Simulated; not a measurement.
A series of calculations on ZnAg2SnSe4

**1. Relaxation**

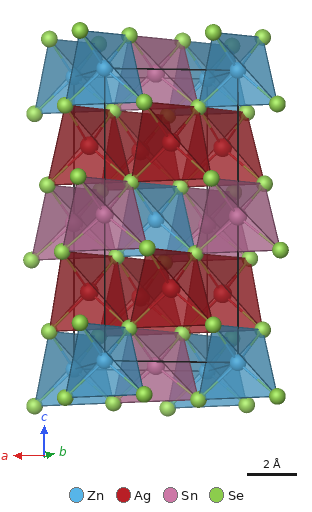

This is the input geometry for a relaxation of crystalline ZnAg2SnSe4 (set up in I-42m). Style: polyhedral. Shown: the conventional cell (2 times the calculation's cell), from a free direction. Lengths and directions refer to the drawn axes.

Case: volume × 0.94, shape and atoms relaxed.

Theory: DFT PBEsol, scalar-relativistic, plane waves, PAW.

The input:
```yaml
crystal:
  lattice:
    - [-2.8227390844, 2.8227390844, 6.048085095]
    - [2.8227390844, -2.8227390844, 6.048085095]
    - [2.8227390844, 2.8227390844, -6.048085095]
  atoms:
    - { symbol: Zn, position: [0.0, 0.0, 0.0] }
    - { symbol: Ag, position: [0.75, 0.25, 0.5] }
    - { symbol: Ag, position: [0.25, 0.75, 0.5] }
    - { symbol: Sn, position: [0.5, 0.5, 0.0] }
    - { symbol: Se, position: [0.6385495192, 0.1198622609, 0.0] }
    - { symbol: Se, position: [0.1198622609, 0.6385495192, 0.0] }
    - { symbol: Se, position: [0.3614504808, 0.3614504808, 0.4813127417] }
    - { symbol: Se, position: [0.8801377391, 0.8801377391, 0.5186872583] }
basis:
  ecutwfc: 420
kpoints:
  mp_grid: { grid: [8, 8, 8] }
hamiltonian:
  xc: pbesol
scf:
  occupations: { method: gaussian, width: 0.1 }
output:
  forces: true
  stress: true
  eigenvalues: true
relax:
  adjacent_minimum: "off"
  f_tol: 0.01
  max_steps: 30
  cell: { stress_tol: 0.1, fix: [volume] }
```

Command:
```bash
dft run input.yaml --threads 2 --pin off --max-ram 5120MiB --backend cpu --events-out ev --progress --plain --runs-dir out
```

Q: What does the optimiser find from here?

A: The largest moves relative to the cell, 0.007 Å, are those of Se5, Se6, Se7 and Se8. Se8 goes roughly along [3 3 1]. Ag and Sn and Zn stay in place. The drawn cell changes at constant volume: a = b 5.645 → 5.631 Å (−0.3 %), c 12.096 → 12.157 Å (+0.5 %). Near-neighbour distances that change, for instance: Sn4–Se5 2.534 → 2.541 Å. The space group stays I-42m (No. 121). Over 2 accepted moves (3 points after the start) the energy falls by 1.7 meV per cell of the calculation. The largest force component goes from 0.044 to 0.0097 eV/Å. The pressure goes from 4.10 to 4.02 GPa. The SCF was repeated once at an unchanged geometry on a basis and grid sized afresh for the cell, which shifted the energy by less than 0.05 meV per cell of the calculation at most.

History of the run:

```csv
step,"E − E(0), meV/atom","largest force component, eV/Å","pressure, GPa",note
0,0.00,0.0441,4.10,
1,-0.18,0.0280,4.02,
2,-0.22,0.0098,4.02,
3,-0.22,0.0097,4.02,"same geometry, new basis"
```

**2. Relaxation**

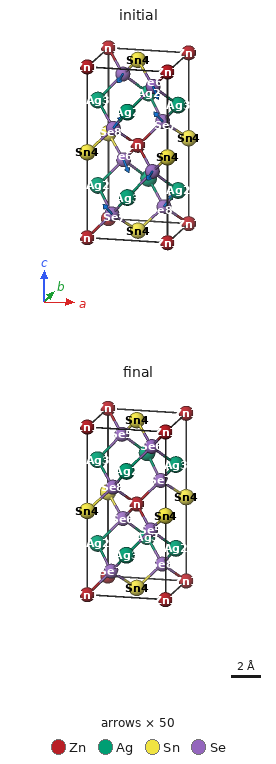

The structure of solid ZnAg2SnSe4 (set up in I-42m) before (top) and after (bottom) a relaxation, at one scale. The blue arrows give the displacements (the part carried along by the change of the cell is left out), 50 times their true length.

A ball-and-stick model of the conventional cell (2 times the calculation's cell), seen from a free direction. Lengths and directions refer to the drawn axes.

These are results of DFT PBEsol, scalar-relativistic, plane waves, PAW, not measurements. Settings: plane-wave cutoff 420 eV; k-point mesh 8 × 8 × 8; occupations gaussian; smearing width 0.1 eV; no spin polarisation; cell and atoms relaxed; force threshold 0.005 eV/Å; at most 80 steps.

### Summarise the run.

After 3 accepted moves (4 points after the start) the energy has fallen by 19.6 meV per atom. Largest force component: 0.064 eV/Å at the start, 0.0012 eV/Å at the end. The pressure goes from −3.20 to −0.01 GPa. At 1 point the geometry stayed and the basis and grid were re-selected for the new cell (energy shift of 0.4 meV per atom at most each time). The largest moves relative to the cell, 0.023 Å, are those of Se5, Se6, Se7 and Se8. Se6 goes along [3 −3 −2]. Ag and Zn and Sn stay in place. The volume changes by −6.6 %, with a = b 5.916 → 5.772 Å (−2.4 %), c 12.540 → 12.310 Å (−1.8 %). Some distances before and after: Ag2–Se5 2.659 → 2.590 Å, Zn1–Se5 2.526 → 2.467 Å, Sn4–Se5 2.616 → 2.580 Å. The space group stays I-42m (No. 121). The run took 6.1 min on 2 threads of Arm Neoverse V1, with other jobs on the host, peak memory 1.1 GiB.

**3. A change**

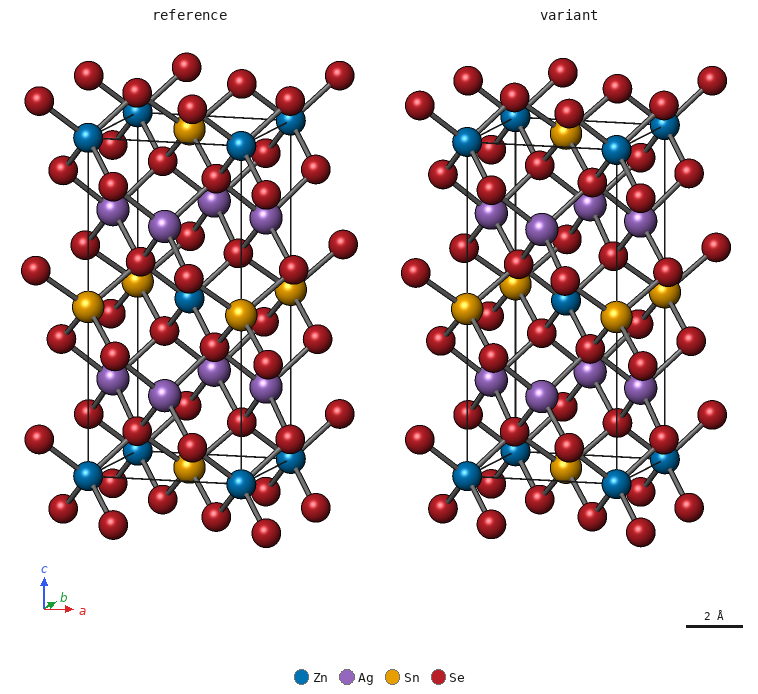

Left: solid ZnAg$_{2}$SnSe$_{4}$ (set up in I-42m). Right: the same structure after one change, at the same scale. The picture is a ball-and-stick view of the conventional cell (2 times the calculation's cell), seen slightly off an axis. Lengths and directions refer to the drawn axes.

Computed with an electronic-structure code, DFT PBEsol, scalar-relativistic, plane waves, PAW. Set-up: plane-wave cutoff 420 eV; k-point mesh 8 × 8 × 8; occupations gaussian; smearing width 0.1 eV; no spin polarisation.

### Which change leads from the left to the right?

The volume is changed by −6.0 %. The cell's shape and the atoms are relaxed at that volume.

### What does the change do?

The volume changes by −6.0 %, with a = b 5.772 → 5.631 Å (−2.4 %), c 12.310 → 12.157 Å (−1.2 %). The largest moves relative to the cell, 0.014 Å, are those of Se atoms. Sn and Zn and Ag stay in place. Among the bonded contacts that change: Se–Zn 2.467 → 2.410 Å, Ag–Se 2.590 → 2.536 Å, Se–Sn 2.580 → 2.541 Å. The space group stays I-42m (No. 121). It costs 18.1 meV per atom. The pressure goes from 0.0 to 4.0 GPa.
